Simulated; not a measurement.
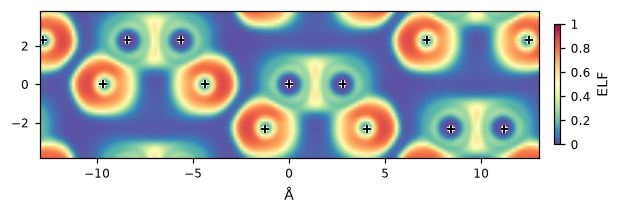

The electron localisation function on a plane through atoms (crosses mark nuclei in the plane).

The calculation used an electronic-structure code, DFT PBEsol, scalar-relativistic, plane waves, PAW.

Candidates:
A. InSe, a = 4.01 Å, b = 4.01 Å, c = 25.29 Å, α = 90.00°, β = 90.00°, γ = 120.00°. Space group R3m.
B. PtSe2, a = 3.76 Å, b = 3.76 Å, c = 4.87 Å, α = 90.00°, β = 90.00°, γ = 120.00°. Space group P-3m1; a structure from a database of computed crystals, not necessarily the ambient phase.
C. Pt3Se5S, a = 6.46 Å, b = 6.46 Å, c = 14.60 Å, α = 90.00°, β = 90.00°, γ = 120.00°. Space group R3; a structure from a database of computed crystals, not necessarily the ambient phase.

### Which system is this?

Candidate A: InSe on the (110) plane of the conventional cell, which holds In and Se. In–Se (2.64 Å): the ELF is about 0.50 at the midpoint. In–In (2.78 Å): the ELF reaches about 0.55 near the midpoint.

Timing: 3 timed runs behind this (inputs of 3 to 9 atoms) needed 32 s to 4.9 min of wall time each, on 1 to 2 threads of various AMD EPYC, Arm Neoverse and Intel Xeon processors. The hosts were shared, and the program was a development build.
